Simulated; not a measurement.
# Calculations on PbClF

Part 1: Relaxation

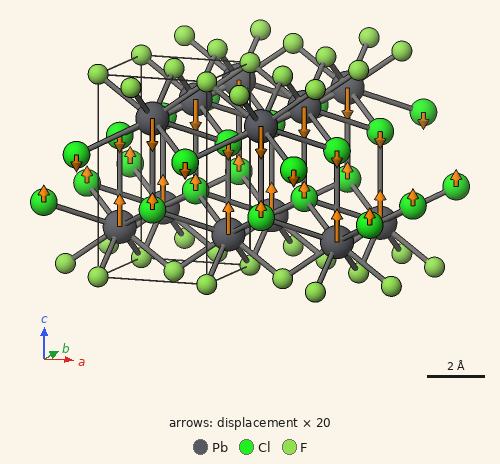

A relaxation of a crystal of PbClF (set up in P4/nmm). The starting structure is drawn; orange arrows show the displacements, magnified 20 times.

Style: ball-and-stick. Shown: the cell of the calculation, repeated 2 × 2 × 1 with one cell outlined, slightly off an axis.

Case: the database's cell, atoms relaxed.

Method: DFT PBE+D3(BJ), scalar-relativistic, plane waves, PAW. (plane-wave cutoff 420 eV; k-point mesh 6 × 6 × 4; occupations gaussian; smearing width 0.02 eV; no spin polarisation; atoms relaxed in a fixed cell; force threshold 0.01 eV/Å; at most 40 steps)

Q: Atoms of which element are displaced furthest, and by how much?

A: Lead: up to 0.060 Å, against 0.032 Å for chlorine.

Q: Describe the change and its energy.

A: After 3 accepted moves (4 points after the start) the energy has fallen by 34.2 meV per cell of the calculation. The largest force component goes from 0.54 to 0.0012 eV/Å. 1 step only repeated the SCF at the same geometry. The largest moves, 0.060 Å, are those of Pb atoms. Largest moves by element: Pb 0.060 Å, Cl 0.032 Å. F stays in place. The cell doesn't change. Some distances before and after: Cl–Pb 3.253 → 3.161 Å, F–Pb 2.511 → 2.546 Å, Cl–Pb 3.099 → 3.090 Å. Bond angles that change, for instance: F–Pb–F 109.7° → 107.5°, Pb–F–Pb 109.7° → 107.5°. The space group stays P4/nmm (No. 129). The run took 39 s on 1 thread of Arm Neoverse V1 (shared host), peak memory 0.41 GiB.

Part 2: Relaxation

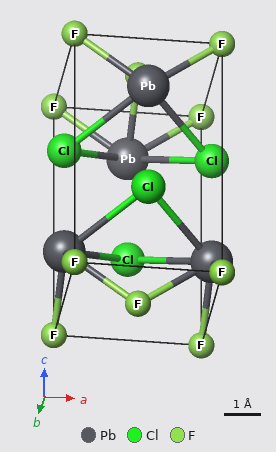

A crystal of PbClF (set up in P4/nmm), before the relaxation. A ball-and-stick model of the cell of the calculation, seen from a free direction.

Case: volume × 1.06, shape and atoms relaxed.

The calculation used DFT PBE+D3(BJ), scalar-relativistic, plane waves, PAW.

The input:
```yaml
crystal:
  lattice:
    - [4.1917420713, 0.0, 0.0]
    - [0.0, 4.1917420713, 0.0]
    - [0.0, 0.0, 7.395822092]
  atoms:
    - { symbol: Pb, position: [0.0, 0.5, 0.2060533928] }
    - { symbol: Pb, position: [0.5, 0.0, 0.7939466072] }
    - { symbol: Cl, position: [0.0, 0.5, 0.6472244081] }
    - { symbol: Cl, position: [0.5, 0.0, 0.3527755919] }
    - { symbol: F, position: [0.0, 0.0, 0.0] }
    - { symbol: F, position: [0.5, 0.5, 0.0] }
basis:
  ecutwfc: 420
kpoints:
  mp_grid: { grid: [6, 6, 4] }
hamiltonian:
  xc: pbe
  dispersion: d3bj
scf:
  occupations: { method: gaussian, width: 0.02 }
output:
  forces: true
  stress: true
  eigenvalues: true
relax:
  adjacent_minimum: "off"
  f_tol: 0.01
  max_steps: 30
  cell: { stress_tol: 0.1, fix: [volume] }
```

Command:
```bash
dft run input.yaml --threads 1 --pin off --max-ram 2560MiB --backend cpu --events-out ev --progress --plain --runs-dir out
```

Where does the relaxation end?

Answer. The largest moves relative to the cell, 0.027 Å, are those of Cl3 and Cl4. Cl4 goes along −c. By element the largest moves are Cl 0.027 Å, Pb 0.024 Å. F stays in place. The drawn cell changes at constant volume: a = b 4.192 → 4.169 Å (−0.5 %), c 7.396 → 7.478 Å (+1.1 %). Among the contacts that change: Pb1–F5 2.591 → 2.578 Å, Pb1–Cl4 3.156 → 3.144 Å. The space group stays P4/nmm (No. 129). The energy falls by 0.7 meV per atom in 4 accepted moves (5 points after the start). The largest force component goes from 0.12 to 0.0037 eV/Å. The pressure goes from −2.87 to −2.54 GPa. The SCF was repeated once at an unchanged geometry on a basis and grid sized afresh for the cell, which shifted the energy by less than 0.05 meV per atom at most.

After the run, drawn alike:

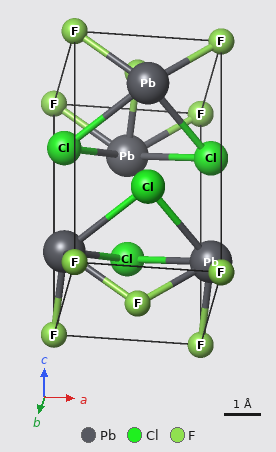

Part 3: A change

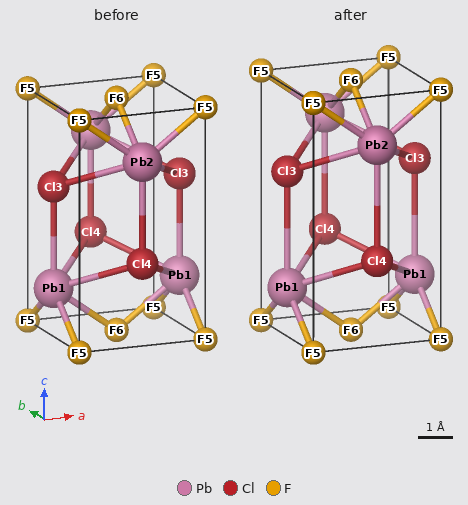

Left: crystalline PbClF (set up in P4/nmm). Right: the same structure after one change, at the same scale. The picture is a ball-and-stick view of the cell of the calculation, seen slightly off an axis.

Level of theory: DFT PBE+D3(BJ), scalar-relativistic, plane waves, PAW. (plane-wave cutoff 420 eV; k-point mesh 6 × 6 × 4; occupations gaussian; smearing width 0.02 eV; no spin polarisation)

Which change leads from the left to the right?

Answer. The volume is changed by +10.0 %. The cell's shape and the atoms are relaxed at that volume.

And its effect?

Answer. The drawn cell changes as follows: a = b 4.113 → 4.160 Å (+1.1 %), c 7.248 → 7.793 Å (+7.5 %); the volume changes by +10.0 %. The largest moves relative to the cell, 0.12 Å, are those of Cl3 and Cl4. Cl3 goes along +c. By element the largest moves are Cl 0.12 Å, Pb 0.09 Å. F stays in place. Some distances before and after: Cl–Pb 3.173 → 3.621 Å, Cl–Pb 3.095 → 3.147 Å, F–Pb 2.550 → 2.580 Å. The space group stays P4/nmm (No. 129). It costs 25.1 meV per atom. The pressure goes from 0.0 to −3.1 GPa.
